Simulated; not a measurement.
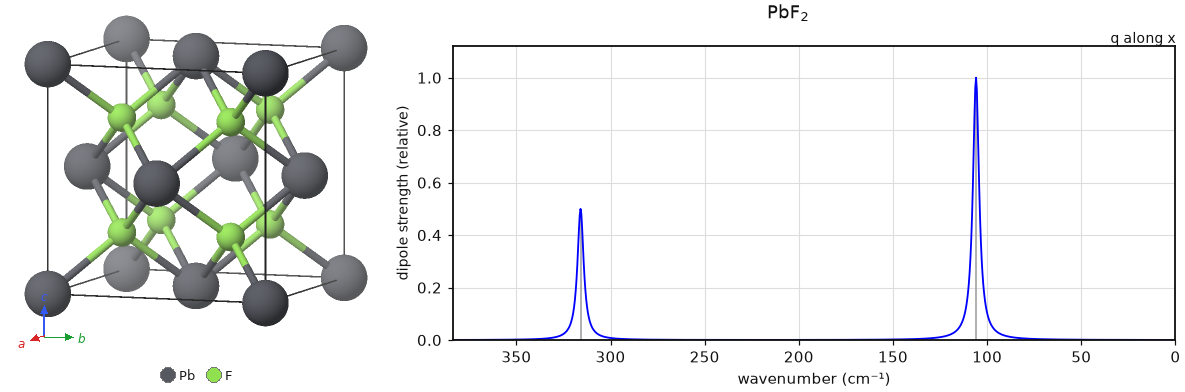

How it was computed, with an electronic-structure code: optical phonons of an insulator on the approach to the zone centre along x, y and z with the field of polar modes, imaginary frequencies are negative; plane waves with PAW datasets. Level: PBE with D3(BJ), no spin polarisation.

- wave cutoff: 420 eV
- k mesh: 8×8×8
- occupations: fixed
- pressure: 0 GPa

Starting cell:
```cif
data_structure
_symmetry_space_group_name_H-M 'P 1'
_symmetry_Int_Tables_number 1
_cell_length_a 4.2160
_cell_length_b 4.2160
_cell_length_c 4.2160
_cell_angle_alpha 60.000
_cell_angle_beta 60.000
_cell_angle_gamma 60.000
_cell_volume 52.99
loop_
_atom_site_label
_atom_site_type_symbol
_atom_site_fract_x
_atom_site_fract_y
_atom_site_fract_z
_atom_site_occupancy
Pb1 Pb 0.00000 0.00000 0.00000 1
F1 F 0.25000 0.25000 0.25000 1
F2 F 0.75000 0.75000 0.75000 1
```

Figure. Polar optical modes, transverse and longitudinal, approaching the zone centre along x for PbF₂, space group Fm-3m (No. 225). Lines are broadened by Lorentzians of 4 cm⁻¹ full width; the spectrum is scaled to its strongest line. The conventional cell is drawn beside the plot.

The transverse (TO, twofold) lines lie at 105.9 and the longitudinal (LO) ones at 315.9 cm⁻¹, the same along x, y and z by the cubic symmetry.

Input of the run:
```
crystal:
  lattice:
    - [0.0, 2.9811928465, 2.9811928465]
    - [2.9811928465, 0.0, 2.9811928465]
    - [2.9811928465, 2.9811928465, 0.0]
  atoms:
    - { symbol: Pb, position: [0.0, 0.0, 0.0] }
    - { symbol: F, position: [0.25, 0.25, 0.25] }
    - { symbol: F, position: [0.75, 0.75, 0.75] }
basis:
  ecutwfc: 420
kpoints:
  mp_grid: { grid: [8, 8, 8] }
hamiltonian:
  xc: pbe
  dispersion: d3bj
scf:
  occupations: { method: fixed }
output:
  eigenvalues: true
phonons:
  method: dfpt
  dielectric: true
  rigid_motions: translations
  eigenvectors: true
```

Run as:
```bash
dft run input.yaml --threads 1 --pin off --max-ram 1228MiB --backend cpu --events-out ev --progress --plain --runs-dir out
```

The PBE+D3(BJ) phonon run behind this took 88 s on one thread of Arm Neoverse N1, with a peak memory of 0.66 GiB. The host was shared with other jobs. The program was a development build.
